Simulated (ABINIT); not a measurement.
## Run report: Ta, band-structure run (part 3 of 3)

Continued. System: Ta (1 atom in the cell). Method: Kohn-Sham DFT of a periodic cell, LDA-VWN, JTH PAW LDA v2.0, no spin polarisation (ABINIT 10.8.3); cutoff 272.11 eV, 11×11×11 k-mesh, Gaussian smearing of 0.1 eV. The structure derives from an entry of the Crystallography Open Database.

Geometry of the input (Å; fractional positions):
```
-1.6513  1.6513  1.6513
1.6513  -1.6513  1.6513
1.6513  1.6513  -1.6513
Ta 0.0000  0.0000  0.0000
```

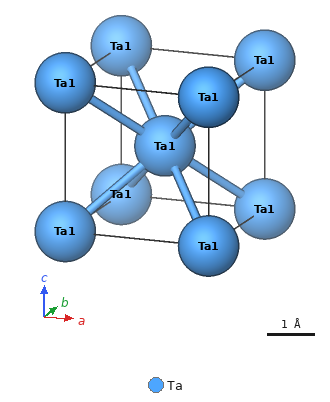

Fig. 1: The structure as given in the input (ball-and-stick view of the cell 2 times as large as that of the calculation, set on its symmetry axes, seen slightly off an axis; atoms are numbered from 1 in the order of the input).

**Log, continued**
```
 Non-SCF case, kpt   27 (  0.21429  0.21429  0.21429), residuals and eigenvalues=
  2.70E-13  1.15E-13  1.66E-13  2.67E-13  8.96E-13  4.28E-13  2.21E-13  9.96E-14
  6.21E-13  2.87E-13  2.52E-13  3.65E-13  9.68E-13  2.99E-06  6.69E-05
 -2.4256E+00 -1.2073E+00 -1.1937E+00 -1.1937E+00 -1.5628E-02 -1.5628E-02
 -5.6806E-03  2.2002E-01  2.2002E-01  3.2789E-01  4.5398E-01  5.4088E-01
  5.4088E-01  8.6826E-01  1.0169E+00
 Non-SCF case, kpt   28 (  0.25000  0.25000  0.25000), residuals and eigenvalues=
  1.13E-13  3.36E-13  2.78E-13  1.70E-13  1.50E-13  3.12E-13  2.29E-13  2.32E-13
  8.42E-13  4.16E-13  8.70E-13  8.92E-14  8.91E-13  3.02E-07  1.83E-07
 -2.4255E+00 -1.1987E+00 -1.1987E+00 -1.1987E+00 -6.3599E-03 -6.3599E-03
 -6.3599E-03  2.2382E-01  2.2382E-01  2.9389E-01  5.1302E-01  5.1302E-01
  5.1302E-01  9.6783E-01  9.6783E-01
 Non-SCF case, kpt   29 (  0.28571  0.14286  0.28571), residuals and eigenvalues=
  3.02E-13  1.54E-13  4.47E-13  5.84E-13  7.18E-13  9.63E-14  8.92E-13  8.70E-14
  1.10E-13  3.56E-13  3.40E-13  5.09E-13  1.67E-13  2.30E-08  2.63E-07
 -2.4255E+00 -1.2031E+00 -1.2031E+00 -1.1893E+00 -3.5266E-02  3.2638E-03
  3.2638E-03  2.1952E-01  2.1952E-01  3.1341E-01  4.9006E-01  4.9006E-01
  5.7037E-01  9.0929E-01  9.0929E-01
 Non-SCF case, kpt   30 (  0.32143  0.03571  0.32143), residuals and eigenvalues=
  7.67E-13  3.06E-13  6.96E-13  2.42E-13  1.83E-13  2.39E-13  1.63E-13  9.79E-13
  4.45E-13  6.03E-13  5.45E-13  7.75E-13  8.37E-13  1.44E-09  1.68E-08
 -2.4254E+00 -1.2063E+00 -1.2063E+00 -1.1831E+00 -5.3073E-02  4.4212E-03
  4.4212E-03  2.0768E-01  2.0768E-01  3.4503E-01  4.8134E-01  4.8134E-01
  6.4722E-01  8.5029E-01  8.5029E-01
 Non-SCF case, kpt   31 (  0.35714 -0.07143  0.35714), residuals and eigenvalues=
  2.36E-13  9.26E-13  6.00E-13  9.54E-13  3.52E-13  9.98E-13  7.95E-13  4.56E-13
  2.61E-13  8.64E-13  6.91E-13  2.56E-13  9.08E-13  6.56E-13  3.47E-12
 -2.4249E+00 -1.2080E+00 -1.2080E+00 -1.1830E+00 -3.8899E-02 -1.0337E-02
 -1.0337E-02  1.9985E-01  1.9985E-01  3.7178E-01  4.8294E-01  4.8294E-01
  7.4348E-01  8.0930E-01  8.0930E-01
 Non-SCF case, kpt   32 (  0.39286 -0.17857  0.39286), residuals and eigenvalues=
  7.77E-13  2.26E-13  2.41E-13  7.46E-13  5.25E-14  9.48E-13  7.34E-13  4.37E-13
  3.73E-13  1.08E-13  2.46E-13  6.87E-13  4.26E-13  2.43E-11  3.82E-13
 -2.4242E+00 -1.2084E+00 -1.2084E+00 -1.1887E+00 -3.9404E-02 -3.9404E-02
  1.2326E-02  2.0741E-01  2.0741E-01  3.9307E-01  4.7082E-01  4.7082E-01
  8.0489E-01  8.0489E-01  8.1781E-01
 Non-SCF case, kpt   33 (  0.42857 -0.28571  0.42857), residuals and eigenvalues=
  3.25E-13  1.85E-13  2.76E-13  6.25E-13  6.69E-13  5.20E-13  3.18E-13  5.18E-13
  1.45E-13  1.63E-13  6.57E-13  5.95E-13  7.55E-13  2.49E-10  1.16E-09
 -2.4235E+00 -1.2080E+00 -1.2080E+00 -1.1972E+00 -7.0789E-02 -7.0789E-02
  9.7077E-02  2.3099E-01  2.3099E-01  4.0652E-01  4.3446E-01  4.3446E-01
  7.6745E-01  8.3587E-01  8.3587E-01
 Non-SCF case, kpt   34 (  0.46429 -0.39286  0.46429), residuals and eigenvalues=
  1.02E-13  2.24E-13  8.95E-14  1.14E-13  5.02E-14  8.72E-13  1.86E-13  6.71E-13
  3.72E-13  1.25E-13  1.06E-13  6.95E-13  8.50E-13  2.51E-11  2.63E-09
 -2.4228E+00 -1.2074E+00 -1.2074E+00 -1.2043E+00 -9.3477E-02 -9.3477E-02
  2.0498E-01  2.6493E-01  2.6493E-01  3.8712E-01  3.8712E-01  3.9808E-01
  6.5818E-01  8.7558E-01  8.7558E-01
 Non-SCF case, kpt   35 (  0.50000 -0.50000  0.50000), residuals and eigenvalues=
  2.17E-13  1.74E-13  1.41E-13  1.68E-13  8.83E-14  5.30E-13  6.65E-13  2.87E-13
  3.96E-13  5.56E-13  2.52E-13  2.38E-13  9.30E-13  3.54E-11  1.12E-08
 -2.4226E+00 -1.2071E+00 -1.2071E+00 -1.2071E+00 -1.0169E-01 -1.0169E-01
  2.8905E-01  2.8905E-01  2.8905E-01  3.5744E-01  3.5744E-01  3.5744E-01
  6.0760E-01  8.9293E-01  8.9293E-01

--- !ResultsGS
iteration_state: {dtset: 2, }
comment   : Summary of ground state results
lattice_vectors:
- [ -3.1204670,   3.1204670,   3.1204670, ]
- [  3.1204670,  -3.1204670,   3.1204670, ]
- [  3.1204670,   3.1204670,  -3.1204670, ]
lattice_lengths: [   5.40481,    5.40481,    5.40481, ]
lattice_angles: [109.471, 109.471, 109.471, ] # degrees, (23, 13, 12)
lattice_volume:   1.2153987E+02
convergence: {deltae:  0.000E+00, res2:  0.000E+00, residm:  9.982E-13, diffor:  0.000E+00, }
etotal    :  -5.92429724E+01
entropy   :   0.00000000E+00
fermie    :   3.82173324E-02
cartesian_stress_tensor: null
pressure_GPa: null
xred      :
- [  0.0000E+00,   0.0000E+00,   0.0000E+00, Ta]
cartesian_forces: null
force_length_stats: {min: null, max: null, mean: null, }
...

 Integrated electronic density in atomic spheres:
 ------------------------------------------------
 Atom  Sphere_radius  Integrated_density
    1        2.41973         10.65496969

================================================================================

 ----iterations are completed or convergence reached----

 Mean square residual over all n,k,spin=   44.562E-14; max=  99.819E-14
 reduced coordinates (array xred) for    1 atoms
       0.000000000000      0.000000000000      0.000000000000

 cartesian coordinates (angstrom) at end:
    1      0.00000000000000     0.00000000000000     0.00000000000000
 length scales=  1.000000000000  1.000000000000  1.000000000000 bohr
              =  0.529177210544  0.529177210544  0.529177210544 angstroms
 Eigenvalues (   eV  ) for nkpt=  35  k points:
 kpt#   1, nband= 15, wtk=  1.00000, kpt=  0.0000  0.0000  0.0000 (reduced coord)
 -66.12472  -32.02012  -32.02012  -32.02012   -6.86115    1.74280    1.74280    1.74280
   5.00122    5.00122   16.09912   16.09912   16.09912   27.24222   27.24255
 kpt#   2, nband= 15, wtk=  1.00000, kpt=  0.0625 -0.0625  0.0625 (reduced coord)
 -66.11625  -32.08839  -32.05100  -32.05100   -6.51334    1.69079    1.69079    1.90805
   4.42385    5.18933   16.70685   16.70685   16.72941   23.72747   27.72070
 kpt#   3, nband= 15, wtk=  1.00000, kpt=  0.1250 -0.1250  0.1250 (reduced coord)
 -66.09183  -32.26067  -32.13774  -32.13774   -5.53599    1.64903    1.64903    2.39629
   3.08907    5.70186   18.18863   18.38800   18.38800   19.57672   27.55323
 kpt#   4, nband= 15, wtk=  1.00000, kpt=  0.1875 -0.1875  0.1875 (reduced coord)
 -66.05647  -32.47383  -32.26885  -32.26885   -4.12564    1.53797    1.79802    1.79802
   3.18212    6.15041   16.58917   19.81970   20.58321   20.58321   25.46084
 kpt#   5, nband= 15, wtk=  1.00000, kpt=  0.2500 -0.2500  0.2500 (reduced coord)
 -66.01684  -32.66103  -32.42670  -32.42670   -2.64833    0.08042    2.28020    2.28020
   4.20936    6.02111   15.70731   20.44899   20.44899   21.28069   25.77881
 kpt#   6, nband= 15, wtk=  1.00000, kpt=  0.3125 -0.3125  0.3125 (reduced coord)
 -65.97906  -32.78239  -32.58601  -32.58601   -1.76056   -1.13309    3.19307    3.19307
   5.39723    5.85128   16.82826   17.61285   17.61285   22.50000   26.99247
 kpt#   7, nband= 15, wtk=  1.00000, kpt=  0.3750 -0.3750  0.3750 (reduced coord)
 -65.94868  -32.83649  -32.72223  -32.72223   -2.02854   -1.93336    4.56426    4.56426
   6.57853    6.84225   14.51865   14.51865   18.37687   23.47339   23.85984
 kpt#   8, nband= 15, wtk=  1.00000, kpt=  0.4375 -0.4375  0.4375 (reduced coord)
 -65.92906  -32.84601  -32.81383  -32.81383   -2.57986   -2.50444    6.34929    6.34929
   7.50728    8.64384   11.63890   11.63890   17.67644   23.65358   24.08968
 kpt#   9, nband= 15, wtk=  1.00000, kpt=  0.5000 -0.5000  0.5000 (reduced coord)
 -65.92273  -32.84685  -32.84685  -32.84685   -2.76710   -2.76710    7.86534    7.86534
   7.86534    9.72649    9.72649    9.72649   16.53374   24.29798   24.29798
 kpt#  10, nband= 15, wtk=  1.00000, kpt=  0.4167 -0.4167  0.5000 (reduced coord)
 -65.92839  -32.87136  -32.81809  -32.79425   -2.58771   -2.54222    6.21006    6.23234
   7.92520    9.70143   10.61733   11.32642   17.74023   23.76483   23.98703
 kpt#  11, nband= 15, wtk=  1.00000, kpt=  0.3333 -0.3333  0.5000 (reduced coord)
 -65.94428  -32.93831  -32.73898  -32.65194   -2.15271   -1.88666    4.03192    4.03429
   8.09189    9.53888   11.35580   13.34552   19.99247   22.68818   23.57163
 kpt#  12, nband= 15, wtk=  1.00000, kpt=  0.2500 -0.2500  0.5000 (reduced coord)
 -65.96598  -33.02874  -32.63008  -32.45147   -1.90767   -0.84665    2.13470    2.73278
   8.33085    9.02223   11.85816   15.06185   19.20143   21.97837   25.96220
 kpt#  13, nband= 15, wtk=  1.00000, kpt=  0.1667 -0.1667  0.5000 (reduced coord)
 -65.98742  -33.11723  -32.51833  -32.24325   -2.39011    0.48950    0.69246    3.02763
   8.02639    8.57919   12.27387   16.43214   16.63202   22.09119   28.65015
 kpt#  14, nband= 15, wtk=  1.00000, kpt=  0.0833 -0.0833  0.5000 (reduced coord)
 -66.00339  -33.18225  -32.43552  -32.08825   -3.07450   -0.21507    1.90928    4.18484
   6.72057    8.76363   12.55361   14.17034   17.38488   22.88593   27.79676
 kpt#  15, nband= 15, wtk=  1.00000, kpt=  0.0000  0.0000  0.5000 (reduced coord)
 -66.00921  -33.20580  -32.40485  -32.03053   -3.35175   -0.52398    2.72623    4.87136
   5.92050    8.83406   12.68875   13.03168   17.74432   23.45716   27.38914
 kpt#  16, nband= 15, wtk=  1.00000, kpt=  0.0000  0.0000  0.4167 (reduced coord)
 -66.01703  -33.13207  -32.37983  -32.02990   -3.37135   -0.40372    2.01431    4.95598
   5.76924    7.93655   13.50155   13.52415   18.97203   24.17421   25.89746
 kpt#  17, nband= 15, wtk=  1.00000, kpt=  0.0000  0.0000  0.3333 (reduced coord)
 -66.03833  -32.92704  -32.31131  -32.02780   -3.67068   -0.05785    1.06467    4.76362
   5.46748    6.13016   14.79546   15.50510   21.71410   23.13440   24.49795
 kpt#  18, nband= 15, wtk=  1.00000, kpt=  0.0000  0.0000  0.2500 (reduced coord)
 -66.06746  -32.63805  -32.21656  -32.02592   -4.57013    0.45689    0.94528    4.33512
   4.40781    5.18596   16.26909   17.80139   20.40694   22.54212   23.96779
 kpt#  19, nband= 15, wtk=  1.00000, kpt=  0.0000  0.0000  0.1667 (reduced coord)
 -66.09626  -32.33607  -32.11959  -32.02367   -5.70307    1.04604    1.37488    2.93234
   4.31637    5.03424   16.81386   18.15445   18.37581   22.66952   23.76078
 kpt#  20, nband= 15, wtk=  1.00000, kpt=  0.0000  0.0000  0.0833 (reduced coord)
 -66.11734  -32.10720  -32.04774  -32.02188   -6.55295    1.53850    1.67309    2.04073
   4.68896    4.99175   16.36608   16.63888   16.88732   24.89514   25.91641
 kpt#  21, nband= 15, wtk=  1.00000, kpt=  0.0000  0.0000  0.0000 (reduced coord)
 -66.12472  -32.02012  -32.02012  -32.02012   -6.86115    1.74280    1.74280    1.74280
   5.00122    5.00122   16.09912   16.09912   16.09912   27.24222   27.24255
 kpt#  22, nband= 15, wtk=  1.00000, kpt=  0.0357  0.0357  0.0357 (reduced coord)
 -66.11659  -32.12398  -32.03187  -32.03187   -6.52248    1.55964    1.55964    2.13151
   4.83524    4.83524   16.30557   16.85787   16.85787   25.42900   25.42902
 kpt#  23, nband= 15, wtk=  1.00000, kpt=  0.0714  0.0714  0.0714 (reduced coord)
 -66.09376  -32.38113  -32.06573  -32.06573   -5.58787    1.02852    1.02852    3.32005
   4.71536    4.71536   16.93401   18.20268   18.20268   23.94643   24.15013
 kpt#  24, nband= 15, wtk=  1.00000, kpt=  0.1071  0.1071  0.1071 (reduced coord)
 -66.06381  -32.68064  -32.12748  -32.12748   -4.24841    0.33309    0.33309    4.91011
   4.91011    5.22680   17.95389   17.95389   17.98253   19.74251   25.88851
 kpt#  25, nband= 15, wtk=  1.00000, kpt=  0.1429  0.1429  0.1429 (reduced coord)
 -66.03504  -32.90004  -32.22088  -32.22088   -2.71187   -0.22228   -0.22228    5.29528
   5.29528    7.66643   15.47630   16.71873   16.71873   19.44757   27.38559
 kpt#  26, nband= 15, wtk=  1.00000, kpt=  0.1786  0.1786  0.1786 (reduced coord)
 -66.01413  -32.96194  -32.34229  -32.34229   -1.20493   -0.47691   -0.47691    5.70217
   5.70217   10.22205   11.65922   15.59337   15.59337   21.32954   26.69519
 kpt#  27, nband= 15, wtk=  1.00000, kpt=  0.2143  0.2143  0.2143 (reduced coord)
 -66.00373  -32.85221  -32.48093  -32.48093   -0.42526   -0.42526   -0.15458    5.98715
   5.98715    8.92230   12.35354   14.71823   14.71823   23.62669   27.67115
 kpt#  28, nband= 15, wtk=  1.00000, kpt=  0.2500  0.2500  0.2500 (reduced coord)
 -66.00144  -32.61942  -32.61942  -32.61942   -0.17306   -0.17306   -0.17306    6.09058
   6.09058    7.99724   13.95995   13.95995   13.95995   26.33602   26.33602
 kpt#  29, nband= 15, wtk=  1.00000, kpt=  0.2857  0.1429  0.2857 (reduced coord)
 -66.00132  -32.73853  -32.73853  -32.36199   -0.95965    0.08881    0.08881    5.97333
   5.97333    8.52840   13.33513   13.33513   15.52067   24.74315   24.74315
 kpt#  30, nband= 15, wtk=  1.00000, kpt=  0.3214  0.0357  0.3214 (reduced coord)
 -65.99741  -32.82483  -32.82483  -32.19453   -1.44420    0.12031    0.12031    5.65123
   5.65123    9.38873   13.09791   13.09791   17.61163   23.13755   23.13755
 kpt#  31, nband= 15, wtk=  1.00000, kpt=  0.3571 -0.0714  0.3571 (reduced coord)
 -65.98563  -32.87088  -32.87088  -32.19135   -1.05851   -0.28127   -0.28127    5.43829
   5.43829   10.11670   13.14150   13.14150   20.23113   22.02205   22.02205
 kpt#  32, nband= 15, wtk=  1.00000, kpt=  0.3929 -0.1786  0.3929 (reduced coord)
 -65.96688  -32.88208  -32.88208  -32.34643   -1.07223   -1.07223    0.33542    5.64388
   5.64388   10.69588   12.81169   12.81169   21.90207   21.90207   22.25388
 kpt#  33, nband= 15, wtk=  1.00000, kpt=  0.4286 -0.2857  0.4286 (reduced coord)
 -65.94576  -32.87084  -32.87084  -32.57656   -1.92626   -1.92626    2.64161    6.28560
   6.28560   11.06189   11.82220   11.82220   20.88342   22.74521   22.74521
 kpt#  34, nband= 15, wtk=  1.00000, kpt=  0.4643 -0.3929  0.4643 (reduced coord)
 -65.92890  -32.85401  -32.85401  -32.77037   -2.54363   -2.54363    5.57787    7.20920
   7.20920   10.53403   10.53403   10.83221   17.90998   23.82575   23.82575
 kpt#  35, nband= 15, wtk=  1.00000, kpt=  0.5000 -0.5000  0.5000 (reduced coord)
 -65.92273  -32.84685  -32.84685  -32.84685   -2.76710   -2.76710    7.86534    7.86534
   7.86534    9.72649    9.72649    9.72649   16.53374   24.29798   24.29798

== END DATASET(S) ==============================================================
================================================================================

 -outvars: echo values of variables after computation  --------
            acell      1.0000000000E+00  1.0000000000E+00  1.0000000000E+00 Bohr
           etotal1    -5.9242972383E+01
            fcart1    -0.0000000000E+00 -0.0000000000E+00 -0.0000000000E+00
            rprim     -3.1204669551E+00  3.1204669551E+00  3.1204669551E+00
                       3.1204669551E+00 -3.1204669551E+00  3.1204669551E+00
                       3.1204669551E+00  3.1204669551E+00 -3.1204669551E+00
           strten1     4.4110865028E-04  4.4110865028E-04  4.4110865028E-04
                       0.0000000000E+00  0.0000000000E+00  0.0000000000E+00
 Calculation completed.
```

**Summary**

```json
{"quantity": "outcome", "value": "converged"}
{"quantity": "space group (tolerance 0.01 Å)", "value": "Im-3m (229)"}
{"quantity": "electrons treated", "value": "13"}
{"quantity": "free energy", "value": "−1612.0834 eV"}
{"quantity": "Fermi energy", "value": "1.040 eV"}
{"quantity": "gap on the k-point mesh", "value": "none (metallic)"}
{"quantity": "pressure", "value": "−12.98 GPa"}
{"quantity": "largest force (length of the vector)", "value": "under 0.001 eV/Å"}
```

**Notes**

Spin–orbit coupling is left out, which matters for Ta. The cell is under a tension of 13.0 GPa at this level, so it is not at its equilibrium volume.

Hardware: one thread of Intel Xeon 6975P-C (Granite Rapids). The host was shared with other jobs.
